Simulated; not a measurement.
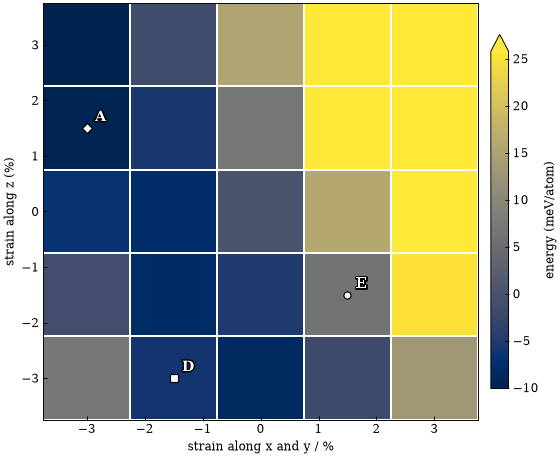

Ag (Im-3m, No. 229; 1 atom in the cell). The cell is strained homogeneously, by one strain along x and y and another along z, with fractional coordinates fixed (x, y and z along the cube axes). Coordinates scanned: (1) strain along x and y; (2) strain along z. The grid has 5 × 5 points. Points are written as (first, second). All energies are given in meV/atom relative to the unstrained cell. The reference cell is the one listed in the database, not relaxed at this level. Computed with DFT r2SCAN, scalar-relativistic, plane waves, PAW. Settings: cutoff 500 eV, k-mesh 20×20×20, gaussian smearing 0.15 eV, no spin polarisation.

The picture shows one coloured cell a grid point, one colour for all values above the top of the scale, lettered points.

Question: Rank the lettered points by energy, lowest first.

Answer: A (−9.6 meV/atom), D (−6.1 meV/atom), E (6.2 meV/atom).
